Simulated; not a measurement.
## Geometry relaxation, with input and output: Zr$_{7}$NiO$_{16}$ (part 1 of 2)

- system: Zr$_{7}$NiO$_{16}$ (defect cell, 24 atoms in the cell)
- method: DFT PBEsol, scalar-relativistic, plane waves, PAW, spin-polarised

The structure derives from a Materials Project entry. It belongs to a series of runs on one base structure; here: Ni on a Zr site (e), charge +0, atoms relaxed at the host's cell, started again with a moment of 2 μB. Figures and captions count atoms from 1; the log counts them from 0 in places.

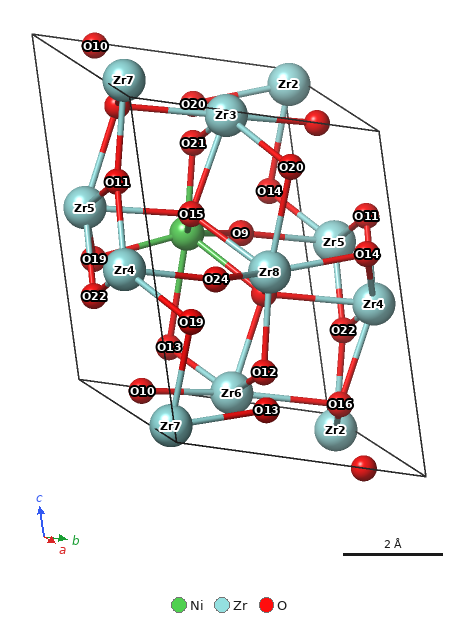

**Figure 1.** The input geometry (ball-and-stick view of the cell of the calculation, seen slightly off an axis; atoms are numbered from 1 in the order of the input). An atom can appear more than once, as a periodic image.

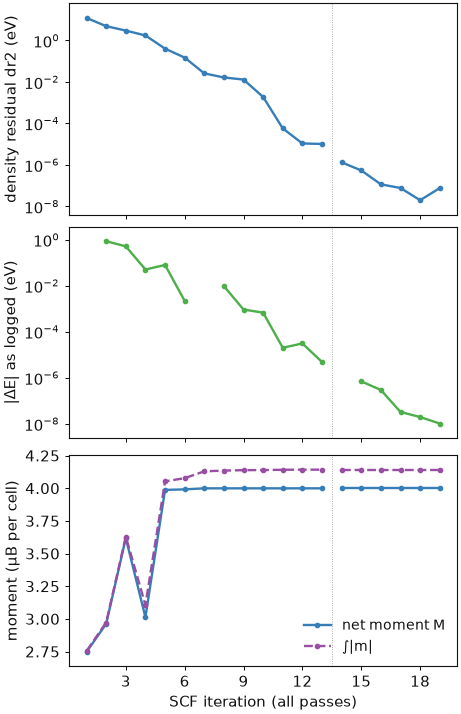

**Figure 2.** Convergence of the self-consistent field: density residual dr2, size of the energy change and magnetic moment against the SCF iteration. The dotted lines part the SCF passes of the relaxation: geometry steps, rejected trials and re-solves on a re-selected basis. The passes take 13 and 6 iterations. The net moment goes from 2.7 to 4.0 μB per cell.

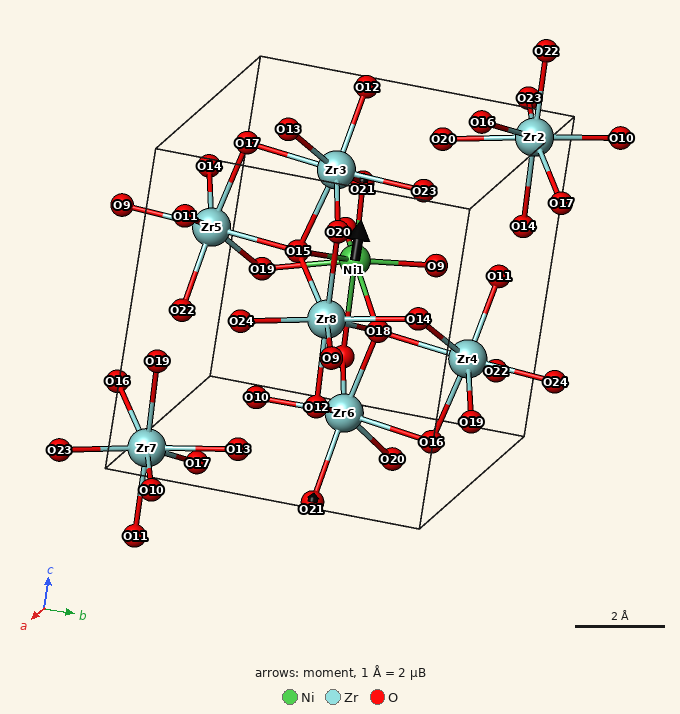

**Figure 3.** Magnetic moments of the sites as black arrows (ball-and-stick view of the cell of the calculation, seen slightly off an axis; bonded neighbours outside the cell are drawn too; atoms are numbered from 1 in the order of the input); small moments hardly show. The run is collinear, so the axis drawn is arbitrary. Site moments: Ni1 (1.88 μB); O21 (0.45 μB); O9 (0.29 μB); O24 (0.24 μB); O15 (0.19 μB); O19 (0.18 μB); O18 (0.15 μB), among others. They are counted near the atoms and needn't add up to the moment of the cell.

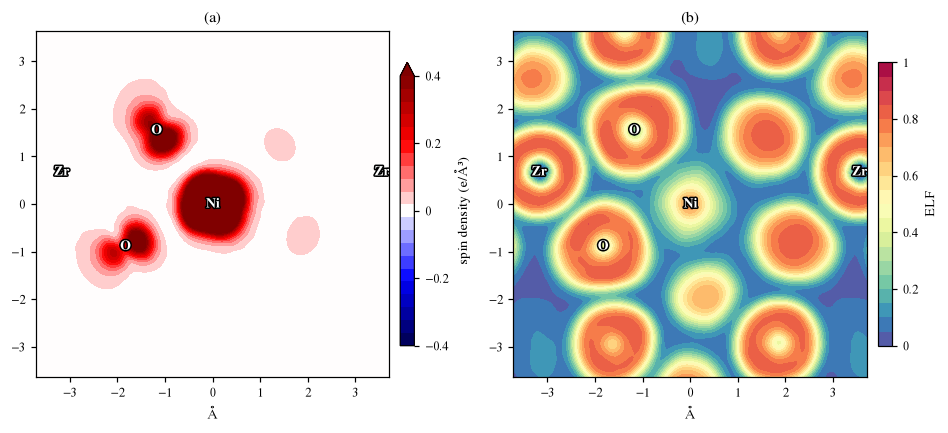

**Figure 4.** (a) magnetisation density (up minus down); (b) electron localisation function on the (001) plane of the calculation cell. Zr–O (2.07 Å): the ELF peaks at about 0.85 in the valence shell of O, 0.6 Å from its nucleus, and drops to about 0.25 between the two atoms. Ni–O (1.93 Å): the ELF is about 0.25 at the midpoint. Ni–O (2.03 Å): the ELF is about 0.20 at the midpoint. Zr–O (2.07 Å): the ELF peaks at about 0.85 in the valence shell of O, 0.6 Å from its nucleus, and drops to about 0.25 between the two atoms. The strong features right at Ni and Zr lie inside the PAW spheres (semicore, d or f shells) and say nothing about bonding. The spin density sits on Ni: +1.9 μB in one cell of 24 atoms. The cell of the calculation (24 atoms) carries 4.0 μB net. In a PAW calculation such maps are meaningful between the atoms, not at the nuclei.

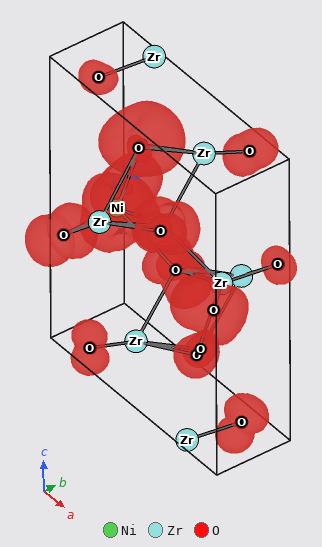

**Figure 5.** Isosurfaces of the magnetisation density (up minus down) at +0.015 (red) and −0.015 e/Å³ (blue), seen slightly off an axis. Sticks mark near contacts. The outline is the calculation cell. The spin density sits on Ni: +1.9 μB in one cell of 24 atoms. The cell of the calculation (24 atoms) carries 4.0 μB net.

The input and output of the run follow.

The input
```yaml
crystal:
  lattice:
    - [-4.2511892966, 0.0, -5.2149190201]
    - [5.128220385, 5.2112696573, -0.0073855488]
    - [5.128220385, -5.2112696573, -0.0073855488]
  atoms:
    - { symbol: Ni, position: [0.2033292233, 0.4480887696, 0.505223639], spin: 2.0 }
    - { symbol: Zr, position: [0.2111830399, 0.9450870077, 0.986624763] }
    - { symbol: Zr, position: [0.7128849556, 0.4890247873, 0.9430609658] }
    - { symbol: Zr, position: [0.7139340669, 0.9872482117, 0.4468850146] }
    - { symbol: Zr, position: [0.29219196, 0.0137305073, 0.552502658] }
    - { symbol: Zr, position: [0.2867876867, 0.5125428698, 0.0642548305] }
    - { symbol: Zr, position: [0.7945606416, 0.061179135, 0.01720327] }
    - { symbol: Zr, position: [0.7873407336, 0.552105828, 0.5096834509] }
    - { symbol: O, position: [0.1533762138, 0.6877899264, 0.5198279467] }
    - { symbol: O, position: [0.150551579, 0.1949102732, 0.0136617266] }
    - { symbol: O, position: [0.6543355398, 0.026795505, 0.6948404902] }
    - { symbol: O, position: [0.6475754992, 0.5237290416, 0.1905948944] }
    - { symbol: O, position: [0.9756424654, 0.3939216944, 0.1277834961] }
    - { symbol: O, position: [0.9805081121, 0.8893092388, 0.6303332616] }
    - { symbol: O, position: [0.5299656165, 0.3581902516, 0.6113274026] }
    - { symbol: O, position: [0.5243210419, 0.8620910329, 0.1089189571] }
    - { symbol: O, position: [0.4777015946, 0.13461063, 0.8930547929] }
    - { symbol: O, position: [0.4762584342, 0.6302354501, 0.3971166166] }
    - { symbol: O, position: [0.0280419312, 0.1162110128, 0.3655146245] }
    - { symbol: O, position: [0.0244850126, 0.6106283321, 0.8630998945] }
    - { symbol: O, position: [0.3416592797, 0.473255434, 0.7942285036] }
    - { symbol: O, position: [0.350954229, 0.9791551134, 0.3033016441] }
    - { symbol: O, position: [0.8473378232, 0.8065466771, 0.9771657945] }
    - { symbol: O, position: [0.8504247619, 0.3047918686, 0.4749869466] }
  host:
    lattice:
      - [5.128220385, 0.0, -0.0073855488]
      - [0.0, 5.2112696573, 0.0]
      - [-0.8770310884, 0.0, 5.2223045689]
    atoms:
      - { symbol: Zr, position: [0.7228105562, 0.956759471, 0.7906139656] }
      - { symbol: Zr, position: [0.7228105562, 0.543240529, 0.2906139656] }
      - { symbol: Zr, position: [0.2771894438, 0.456759471, 0.7093860344] }
      - { symbol: Zr, position: [0.2771894438, 0.043240529, 0.2093860344] }
      - { symbol: O, position: [0.0700315847, 0.1634255215, 0.8412436005] }
      - { symbol: O, position: [0.0700315847, 0.3365744785, 0.3412436005] }
      - { symbol: O, position: [0.5513872823, 0.2577276876, 0.0203395976] }
      - { symbol: O, position: [0.4486127177, 0.7577276876, 0.4796604024] }
      - { symbol: O, position: [0.5513872823, 0.2422723124, 0.5203395976] }
      - { symbol: O, position: [0.4486127177, 0.7422723124, 0.9796604024] }
      - { symbol: O, position: [0.9299684153, 0.6634255215, 0.6587563995] }
      - { symbol: O, position: [0.9299684153, 0.8365744785, 0.1587563995] }
basis:
  ecutwfc: 420
  xc_grid: 2
kpoints:
  mp_grid: { grid: [2, 2, 2], shift: [0.5, 0.5, 0.5] }
hamiltonian:
  xc: pbesol
scf:
  occupations: { method: gaussian, width: 0.01 }
output:
  forces: true
  stress: false
  eigenvalues: true
  populations: true
  charged_corrections:
    defect_position: [0.20938603, 0.44447803, 0.48771856]
    epsilon: [[23.2166, 0.0, 1.1987], [0.0, 21.3868, 0.0], [1.1987, 0.0, 17.0429]]
  write_density: true
  write_potential: true
  elf: true
  volumetric_format: npy
magnetization:
  spin_polarized: true
relax:
  adjacent_minimum: "off"
  f_tol: 0.025
  max_steps: 45
```

Launch command:
```bash
dft run input.yaml --threads 4 --pin off --max-ram 10240MiB --backend cpu --events-out ev --progress --plain --runs-dir out
```

The program's output
```
Engine: dft, x86_64-unknown-linux-gnu
Pseudopotentials: kind: paw
Pseudopotential: Ni, paw, valence charge 18, recommended cutoff 420 eV (normal), Ni.paw
Pseudopotential: Zr, paw, valence charge 12, recommended cutoff 420 eV (normal), Zr.paw
Pseudopotential: O, paw, valence charge 6, recommended cutoff 420 eV (normal), O.paw
Functional definition: PBEsol
  exchange = pbesol_x
  correlation = pbesol_c
Crystal: 24 atoms, lattice volume = 279.060 Å³
Basis set: ecut = 420 eV, 5467 PW (Γ), exchange–correlation on 90×100×100 points (8 copies of the dense FFT grid, shifted against one another)
Bands: 124, of which v1, the nominal top of the filled ones, is band 99 counted from 1 (98 counted from 0)
Symmetry: 1 space group operations
Space group: P1 (ITA 1), of the structure as read, at distance tolerance 6.5e-5 Å
Magnetic group: BNS 1.1 (UNI 1), of the structure as read, at distance tolerance 6.5e-5 Å
k-points: 4 of 8 (time reversal used)
Non-local potential: Ni, projectors of the file, l = 0: 3, l = 1: 2, l = 2: 3, l = 3: 1
Non-local potential: Zr, projectors of the file, l = 0: 3, l = 1: 2, l = 2: 2, l = 3: 2
Non-local potential: O, projectors of the file, l = 0: 2, l = 1: 2, l = 2: 1
PAW form: soft (Blöchl's): semilocal exchange-correlation on the pseudo side does not see the compensation charge
PAW frozen core: Ni, regenerated for the run's functional, and the local potential with it (the file was generated under x = pbe(κ = 0.804, μ = 0.2195149727645171), c = pbe(β = 0.06672455060314922))
PAW frozen core: Zr, regenerated for the run's functional, and the local potential with it (the file was generated under x = pbe(κ = 0.804, μ = 0.2195149727645171), c = pbe(β = 0.06672455060314922))
PAW frozen core: O, regenerated for the run's functional, and the local potential with it (the file was generated under x = pbe(κ = 0.804, μ = 0.2195149727645171), c = pbe(β = 0.06672455060314922))
PAW one-centre angular grid: Ni, 590 points (default); XC on 64 Gauss nodes
PAW one-centre angular grid: Zr, 590 points (default); XC on 64 Gauss nodes
PAW one-centre angular grid: O, 110 points (default); XC on 64 Gauss nodes
Initial density: superposition of atomic densities (chi_scale 0.1, normalization cell, long waves kept (reshape's long-wave potential 0.04 eV rms))
Starting moments: Σ|m| = 2 μB on 1 of 24 sites
Initial wavefunctions: pseudopotential atomic-orbital guess
Functional: x = pbesol(κ = 0.804, μ = 0.12345679012345678), c = pbesol(β = 0.046)
SCF iter   1: F=—  HF=-43712.678002 eV  |F-HF|=—  |Δ(HF+E_count)|=         —  Δρ=4.16e-2 (↑3.05e-2 ↓4.16e-2)  dr2=1.21e1  dr2_m=4.26e-1  M=2.748 μB ∫|m|=2.755 μB  β_m=0.30  ethr=3.10e-3  ⟨swp⟩=5.0  Hψ=3067  notcnv=0  defer=73
Mixer restart at iter 1: flushing history
preconditioner: auto → Resta (q_TF=auto, 2.577 Å⁻¹)  ε∞=4.6  [insulator: Δε(μ)=0.030 eV  Ē_g=15.630 eV  σ=0.010 eV  W_gap=0.62  n_scr=76 (ndim 8)  ℏωp=29.5 eV  f_vac=0.000  D(μ)=42.75/eV (n_scr^D=680)  ε∞_Penn≈4.6]
spin=Collinear: Resta preconditioning applied to the charge; magnetization (m = ρ↑ − ρ↓) channel mixes plain (no charge-response kernel on spin).
SCF iter   2: F=—  HF=-43711.836585 eV  |F-HF|=—  |Δ(HF+E_count)|=   8.41e-1  Δρ=2.52e-2 (↑2.22e-2 ↓2.52e-2)  dr2=4.85e0  dr2_m=2.47e-1  M=2.963 μB ∫|m|=2.973 μB  β_m=0.41  ethr=3.10e-3  ⟨swp⟩=2.2  Hψ=1607  notcnv=0  defer=155
SCF iter   3: F=—  HF=-43711.330611 eV  |F-HF|=—  |Δ(HF+E_count)|=   5.06e-1  Δρ=2.21e-2 (↑1.75e-2 ↓2.21e-2)  dr2=2.97e0  dr2_m=3.42e-1  M=3.619 μB ∫|m|=3.630 μB  β_m=0.54  ethr=2.45e-3  ⟨swp⟩=2.0  Hψ=1239  notcnv=0  defer=158
SCF iter   4: F=—  HF=-43711.280799 eV  |F-HF|=—  |Δ(HF+E_count)|=   4.98e-2  Δρ=1.64e-2 (↑1.04e-2 ↓1.64e-2)  dr2=1.73e0  dr2_m=1.33e-1  M=3.014 μB ∫|m|=3.107 μB  β_m=0.45  ethr=1.50e-3  ⟨swp⟩=2.0  Hψ=1543  notcnv=0  defer=159
SCF iter   5: F=—  HF=-43711.202269 eV  |F-HF|=—  |Δ(HF+E_count)|=   7.85e-2  Δρ=9.66e-3 (↑7.30e-3 ↓9.66e-3)  dr2=4.00e-1  dr2_m=1.05e-1  M=3.988 μB ∫|m|=4.053 μB  β_m=0.47  ethr=8.74e-4  ⟨swp⟩=2.4  Hψ=1361  notcnv=0  defer=153
SCF iter   6: F=—  HF=-43711.200112 eV  |F-HF|=—  |Δ(HF+E_count)|=   2.16e-3  Δρ=5.60e-3 (↑5.41e-3 ↓5.60e-3)  dr2=1.48e-1  dr2_m=4.66e-2  M=3.992 μB ∫|m|=4.078 μB  β_m=0.73  ethr=2.02e-4  ⟨swp⟩=1.6  Hψ=1089  notcnv=0  defer=153
SCF iter   7: F=—  HF=-43711.206743 eV  |F-HF|=—  |Δ(HF+E_count)|=         —  Δρ=3.30e-3 (↑1.89e-3 ↓3.30e-3)  dr2=2.56e-2  dr2_m=1.04e-2  M=4.000 μB ∫|m|=4.130 μB  β_m=0.73  ethr=7.46e-5  ⟨swp⟩=2.1  Hψ=1471  notcnv=0  defer=154
Mixer restart at iter 7: flushing history
SCF iter   8: F=—  HF=-43711.216203 eV  |F-HF|=—  |Δ(HF+E_count)|=   9.46e-3  Δρ=1.97e-3 (↑1.34e-3 ↓1.97e-3)  dr2=1.63e-2  dr2_m=1.05e-3  M=4.000 μB ∫|m|=4.136 μB  β_m=0.64  ethr=1.29e-5  ⟨swp⟩=2.5  Hψ=1846  notcnv=0  defer=154
SCF iter   9: F=—  HF=-43711.215293 eV  |F-HF|=—  |Δ(HF+E_count)|=   9.10e-4  Δρ=2.18e-3 (↑4.54e-4 ↓2.18e-3)  dr2=1.29e-2  dr2_m=2.46e-3  M=4.000 μB ∫|m|=4.139 μB  β_m=0.55  ethr=8.23e-6  ⟨swp⟩=2.5  Hψ=1865  notcnv=0  defer=154
SCF iter  10: F=—  HF=-43711.214627 eV  |F-HF|=—  |Δ(HF+E_count)|=   6.66e-4  Δρ=7.78e-4 (↑3.07e-4 ↓7.78e-4)  dr2=1.86e-3  dr2_m=3.48e-4  M=4.000 μB ∫|m|=4.140 μB  β_m=0.59  ethr=6.52e-6  ⟨swp⟩=2.1  Hψ=1384  notcnv=0  defer=155
SCF iter  11: F=—  HF=-43711.214647 eV  |F-HF|=—  |Δ(HF+E_count)|=   1.99e-5  Δρ=1.24e-4 (↑9.94e-5 ↓1.24e-4)  dr2=5.68e-5  dr2_m=1.79e-5  M=4.000 μB ∫|m|=4.142 μB  β_m=0.80  ethr=9.42e-7  ⟨swp⟩=2.0  Hψ=1811  notcnv=0  defer=155
SCF iter  12: F=—  HF=-43711.214677 eV  |F-HF|=—  |Δ(HF+E_count)|=   3.06e-5  Δρ=3.74e-5 (↑3.74e-5 ↓3.29e-5)  dr2=1.07e-5  dr2_m=3.16e-7  M=4.000 μB ∫|m|=4.143 μB  β_m=0.72  ethr=2.87e-8  ⟨swp⟩=2.0  Hψ=1613  notcnv=0  defer=155
SCF iter  13: F=-43711.214675 eV  HF=-43711.214682 eV  |F-HF|=7.28e-6  |Δ(HF+E_count)|=   4.79e-6  Δρ=5.91e-5 (↑1.10e-5 ↓5.91e-5)  dr2=1.01e-5  dr2_m=2.15e-6  M=4.000 μB ∫|m|=4.143 μB  ethr=5.41e-9  ⟨swp⟩=15.1  Hψ=8238  notcnv=0
SCF 1 converged in 13 iterations: F = -43711.214675 eV  dr2 = 1.01e-5
  greatest PAW one-centre occupation: 1.001 electrons in one spin orbital (limit 2), on the Ni atom at site 0 (counted from 0), in its partial waves of l = 1
relax step   1: F+E_penalty+E_count = -43711.21467497 eV  Δ(F+E_penalty+E_count) = +0.000e0 eV  max|allowed force component| = 1.788e-2 eV/Å  Δτ_max = 0.0000 Å  (13 SCF iters, dr2 threshold 1.56e-5 eV, accepted)
Initial density: handed on by an earlier stage of this run
Starting moments: Σ|m| = 2 μB on 1 of 24 sites; this step starts from the density that it was given
Initial wavefunctions: those handed on with the density
iter 1 solved again at ethr=6.60e-10 eV; its pass at ethr=3.10e-3 eV (dr2=1.31e-6 eV) is discarded
SCF iter   1: F=—  HF=-43711.214681 eV  |F-HF|=—  |Δ(HF+E_count)|=         —  Δρ=1.85e-5 (↑1.08e-5 ↓1.85e-5)  dr2=1.31e-6  dr2_m=2.62e-7  M=4.000 μB ∫|m|=4.143 μB  β_m=0.65  ethr=6.60e-10  ⟨swp⟩=1.0  Hψ=2352  notcnv=0
preconditioner: auto → Resta (q_TF=auto, 2.577 Å⁻¹)  ε∞=4.5  [insulator: Δε(μ)=0.095 eV  Ē_g=15.722 eV  σ=0.010 eV  W_gap=1.00  n_scr=76 (ndim 8)  ℏωp=29.5 eV  f_vac=0.031  D(μ)=0.00/eV (n_scr^D=0)  ε∞_Penn≈4.5]
spin=Collinear: Resta preconditioning applied to the charge; magnetization (m = ρ↑ − ρ↓) channel mixes plain (no charge-response kernel on spin).
SCF iter   2: F=—  HF=-43711.214682 eV  |F-HF|=—  |Δ(HF+E_count)|=   6.92e-7  Δρ=1.16e-5 (↑5.83e-6 ↓1.16e-5)  dr2=5.35e-7  dr2_m=9.37e-8  M=4.000 μB ∫|m|=4.143 μB  β_m=0.65  ethr=6.60e-10  ⟨swp⟩=2.0  Hψ=1483  notcnv=0
SCF iter   3: F=—  HF=-43711.214682 eV  |F-HF|=—  |Δ(HF+E_count)|=   2.92e-7  Δρ=4.54e-6 (↑4.54e-6 ↓3.09e-6)  dr2=1.14e-7  dr2_m=6.86e-9  M=4.000 μB ∫|m|=4.143 μB  β_m=0.65  ethr=2.70e-10  ⟨swp⟩=2.0  Hψ=1784  notcnv=0
SCF iter   4: F=—  HF=-43711.214682 eV  |F-HF|=—  |Δ(HF+E_count)|=   3.23e-8  Δρ=4.72e-6 (↑1.27e-6 ↓4.72e-6)  dr2=7.61e-8  dr2_m=1.22e-8  M=4.000 μB ∫|m|=4.143 μB  β_m=0.71  ethr=5.76e-11  ⟨swp⟩=2.0  Hψ=1784  notcnv=0
SCF iter   5: F=—  HF=-43711.214682 eV  |F-HF|=—  |Δ(HF+E_count)|=   1.95e-8  Δρ=2.07e-6 (↑1.46e-6 ↓2.07e-6)  dr2=1.96e-8  dr2_m=3.42e-9  M=4.000 μB ∫|m|=4.143 μB  β_m=0.83  ethr=3.84e-11  ⟨swp⟩=2.0  Hψ=1784  notcnv=0
SCF iter   6: F=-43711.214682 eV  HF=-43711.214682 eV  |F-HF|=6.91e-8  |Δ(HF+E_count)|=   1.02e-8  Δρ=5.04e-6 (↑5.47e-7 ↓5.04e-6)  dr2=7.52e-8  dr2_m=1.47e-8  M=4.000 μB ∫|m|=4.143 μB  ethr=9.92e-12  ⟨swp⟩=5.8  Hψ=5853  notcnv=0
SCF 2 converged in 6 iterations: F = -43711.214682 eV  dr2 = 7.52e-8
relax step   2: F+E_penalty+E_count = -43711.21468222 eV  Δ(F+E_penalty+E_count) = -7.250e-6 eV  max|allowed force component| = 1.786e-2 eV/Å  Δτ_max = 0.0000 Å  (6 SCF iters, accepted)
SCF converged after 6 iterations
Magnetization: 4.0000 μB (101.0000 up, 97.0000 down)
Absolute magnetization: 4.1452 μB (∫|ρ↑−ρ↓|, with the PAW one-centre terms)
Spin contamination: 0.0091 ħ² per cell (⟨S²⟩ above its minimum at these occupations)
Per-site moments (μB) at R_I (Å): [(1.879291758187728, 0.7673896840120243), (-0.00012364422764520993, 0.8408218470313293), (-0.0008014352435434105, 0.8447309094831276), (0.0003726699402615463, 0.8460782250264717), (0.004945353822069689, 0.8504800184120364), (0.0012342003332896708, 0.8412534543401112), (-0.0010194560848299635, 0.8565680377210255), (0.0001017351447116464, 0.8494699433195652), (0.2867480006885867, 0.7980210966945249), (0.039583948444366156, 0.8412534543401112), (0.046886125251403184, 0.8513830082186102), (0.04384944690084307, 0.8494699433195652), (0.06512662242900713, 0.8690093871808273), (0.02208215171844451, 0.8815602057902872), (0.18631051959598274, 0.8803825238570934), (0.02075688526429719, 0.8888168563510912), (0.014093370821286996, 0.8770816045033596), (0.1538302038896904, 0.8755720906435226), (0.17968777119970136, 0.8889861494879946), (0.020683061424124717, 0.8828572318808511), (0.4459338583572172, 0.7673896840120243), (0.03086264103323068, 0.8408218470313293), (0.04590190651920433, 0.8447309094831276), (0.23639615538219408, 0.8364028153900829)]
Free energy (F): -43711.214682 eV
Harris-Foulkes:  -43711.214682 eV  (|F-HF|=6.91e-8)
Internal energy: -43711.214682 eV  (E = F + TS)
E sigma→0 (E₀):  -43711.214682 eV
Fermi energy:    10.089677 eV
```

Cost: the PBEsol relaxation behind this (24 atoms in its input) took 16 s on 4 threads of Intel Xeon 6975P-C (Granite Rapids), with a peak memory of 1.1 GiB. The machine was shared, so the time is rough. The program was a development build.
